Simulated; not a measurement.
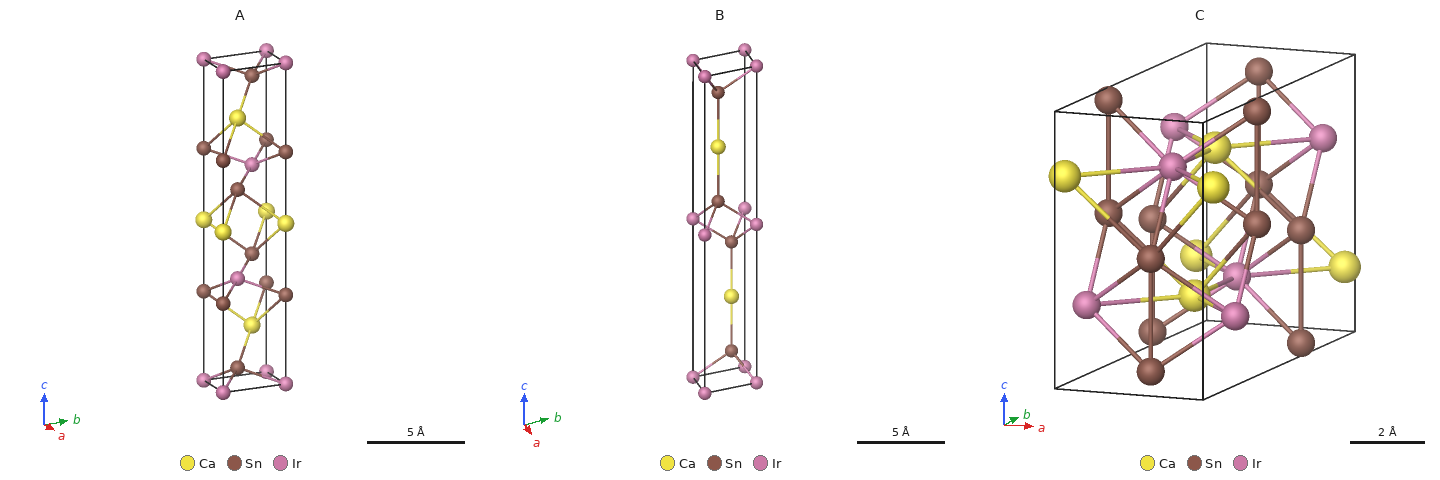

Three structures of CaSn2Ir, each relaxed to rest (conventional cells in solid outline, small ones repeated, each panel with its own scale). Method: DFT PBE, scalar-relativistic, plane waves, PAW, without spin polarisation.

Give the type and space group of each panel.

A: 12 atoms a cell on a rhombohedral (trigonal R) lattice, R-3m; B: 8 atoms a cell on a primitive hexagonal lattice, P6_3/mmc; C: 16 atoms a cell on a base-centred orthorhombic lattice, Cmcm.

Rank them by energy, lowest first.

C, then A (+166 meV/atom) and B (+604 meV/atom), energies at zero smearing.

Collect the results in a table.

| panel | structure | E − E(lowest) (meV/atom) | volume (Å³/atom) | gap (eV) |
| --- | --- | --- | --- | --- |
| C | Cmcm | 0 | 22.8 | metal |
| A | R-3m | 166 | 24.1 | metal |
| B | P6_3/mmc | 604 | 31.1 | metal |

Some of these may be structure types tried for this composition rather than known phases, and the most stable form need not be among them. Gaps are taken on the k-mesh, the band path or extra points of each run.

Run times: 3 timed runs behind this (PBE cell relaxation; inputs of 4 to 8 atoms) needed 2.3 to 9.2 min of wall time each, on one thread of Arm Neoverse V1. Launch command: `dft run input.yaml --threads 1 --pin off --max-ram 2560MiB --backend cpu --events-out ev --progress --plain --runs-dir out`. The hosts were shared, and the program was a development build.
